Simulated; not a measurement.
A series of calculations on NbRu

## 1. Relaxation

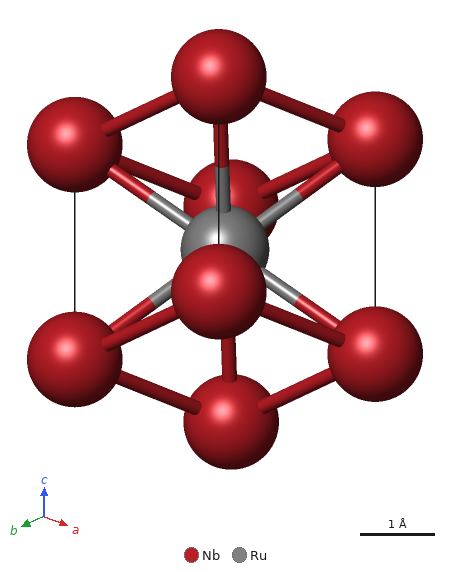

A crystal of NbRu (set up in P4/mmm), before the relaxation. Style: ball-and-stick. Shown: the cell of the calculation, from a free direction.

Case: relaxed at 60 GPa.

These are results of DFT PBE, scalar-relativistic, plane waves, PAW, not measurements.

Input file:
```yaml
crystal:
  lattice:
    - [2.876534415, 0.0, 0.0]
    - [0.0, 2.876534415, 0.0]
    - [0.0, 0.0, 3.2251263931]
  atoms:
    - { symbol: Nb, position: [0.0, 0.0, 0.0] }
    - { symbol: Ru, position: [0.5, 0.5, 0.5] }
basis:
  ecutwfc: 420
kpoints:
  mp_grid: { grid: [14, 14, 14] }
hamiltonian:
  xc: pbe
scf:
  occupations: { method: gaussian, width: 0.1 }
output:
  forces: true
  stress: true
  eigenvalues: true
relax:
  adjacent_minimum: "off"
  f_tol: 0.008
  max_steps: 50
  cell: { stress_tol: 0.08, p_target: 60.0 }
```

Question: Where does the relaxation end?

Answer: After 2 accepted moves (4 points after the start) the energy has fallen by 39.2 meV per cell of the calculation. With the target pressure of 60 GPa, the enthalpy E + pV changes by −0.8 meV per cell of the calculation. All forces vanish by symmetry, so only the cell relaxes. Pressure: 61.87 GPa at the start and 60.04 GPa at the end. The line search rejected the trial step at point 1 of the run, counted from 0. At 1 point the geometry stayed and the basis and grid were re-selected for the new cell (energy shift of less than 0.05 meV per cell of the calculation at most each time). The atoms keep their places relative to the cell (all moves are under 0.005 Å). The volume changes by +0.4 %, with a = b 2.877 → 2.875 Å (0.0 %), c 3.225 → 3.241 Å (+0.5 %). Among the contacts that change: Nb1–Nb1 3.225 → 3.241 Å, Nb1–Ru2 2.596 → 2.600 Å. The space group stays P4/mmm (No. 123).

Step by step:

```csv
step,"E − E(0), meV/atom","pressure, GPa","volume, Å³/atom",note
0,0.00,61.87,13.343,
1,-53.22,56.90,13.487,rejected
2,-19.06,60.10,13.393,
3,-19.58,60.05,13.394,
4,-19.61,60.04,13.394,"same geometry, new basis"
```

## 2. Relaxation

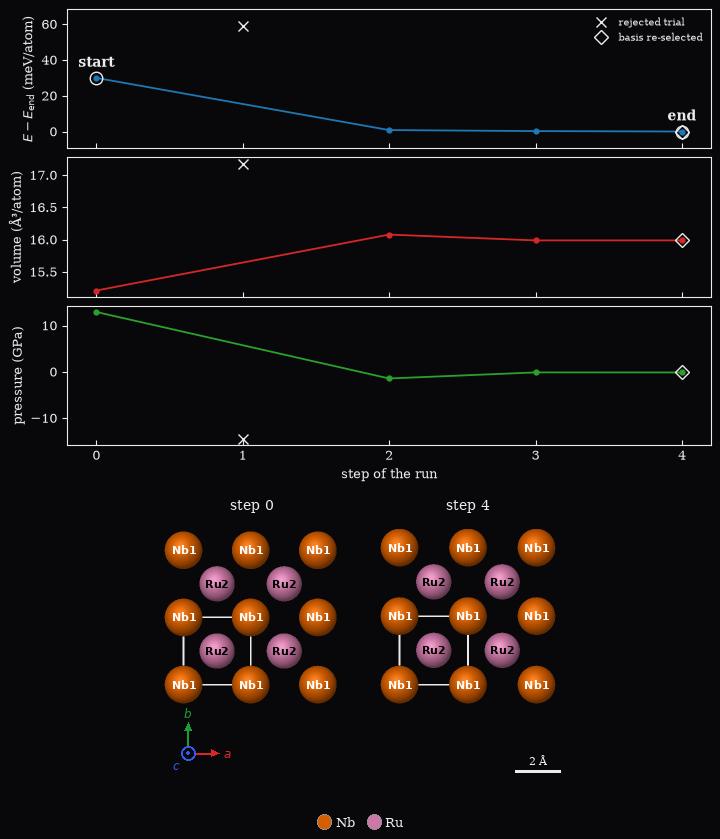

First and last geometry of a relaxation of a crystal of NbRu (set up in P4/mmm) (coarse preliminary run), with the history of the run. A spheres-only model of the cell of the calculation, repeated 2 × 2 × 1 with one cell outlined, seen along the c axis.

All numbers below come from DFT PBE, scalar-relativistic, plane waves, PAW. Set-up: plane-wave cutoff 420 eV; k-point mesh 6 × 6 × 6; occupations gaussian; smearing width 0.1 eV; no spin polarisation; cell and atoms relaxed; force threshold 0.05 eV/Å; at most 80 steps.

Q: Did the run converge, and what did it change?

A: It converged. The atoms keep their places relative to the cell (all moves are under 0.005 Å). The volume changes by +5.1 %, with a = b 3.000 → 3.059 Å (+2.0 %), c 3.380 → 3.417 Å (+1.1 %). Near-neighbour distances that change, for instance: Nb1–Nb1 3.000 → 3.059 Å, Ru2–Ru2 3.000 → 3.059 Å, Nb1–Ru2 2.712 → 2.756 Å. The space group stays P4/mmm (No. 123). The energy falls by 29.9 meV per atom in 2 accepted moves (4 points after the start). All forces vanish by symmetry, so only the cell relaxes. The pressure goes from 12.92 to −0.15 GPa. The line search rejected the trial step at point 1 of the run, counted from 0. At 1 point the geometry stayed and the basis and grid were re-selected for the new cell (energy shift of 0.2 meV per atom at most each time).

## 3. Series

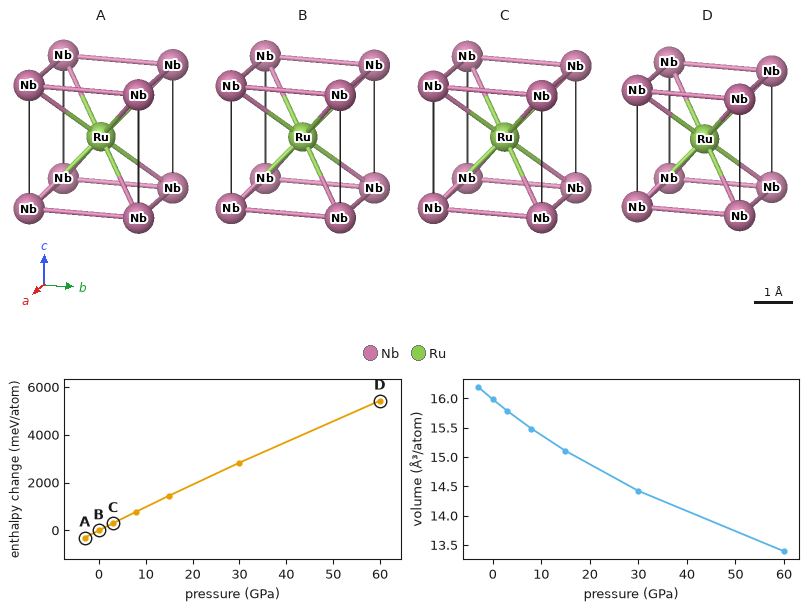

Members of a series of calculations on crystalline NbRu (set up in P4/mmm), marked on the first curve. A ball-and-stick model of the cell of the calculation, seen slightly off an axis.

The calculation used DFT PBE, scalar-relativistic, plane waves, PAW. Set-up: plane-wave cutoff 420 eV; occupations gaussian; smearing width 0.1 eV; no spin polarisation. The k-mesh is chosen for each cell (14×14×12, 14×14×14).

Describe the series.

Answer. The structure is relaxed at several pressures. A (pressure −3.0 GPa): enthalpy change −301 meV/atom, volume 16.20 Å³ per atom. B (pressure 0.0 GPa): enthalpy change 0.0 meV/atom, volume 15.99 Å³ per atom. C (pressure 3.0 GPa): enthalpy change 297 meV/atom, volume 15.79 Å³ per atom. D (pressure 60.0 GPa): enthalpy change 5433 meV/atom, volume 13.39 Å³ per atom. The rest compares A with D. Cell: a = b 3.072 → 2.875 Å (−6.4 %), c 3.433 → 3.241 Å (−5.6 %). Volume −17.3 %. Some distances before and after: Nb–Nb 3.072 → 2.875 Å, Ru–Ru 3.072 → 2.875 Å, Nb–Ru 2.768 → 2.600 Å.

Time and hardware: 8 of the runs behind this (inputs of 2 atoms) took 2.4 to 38 s of wall time each (median 30 s), on one thread of AMD EPYC 9R45 (Zen 5), where recorded. Some hosts were shared, and the program was a development build.
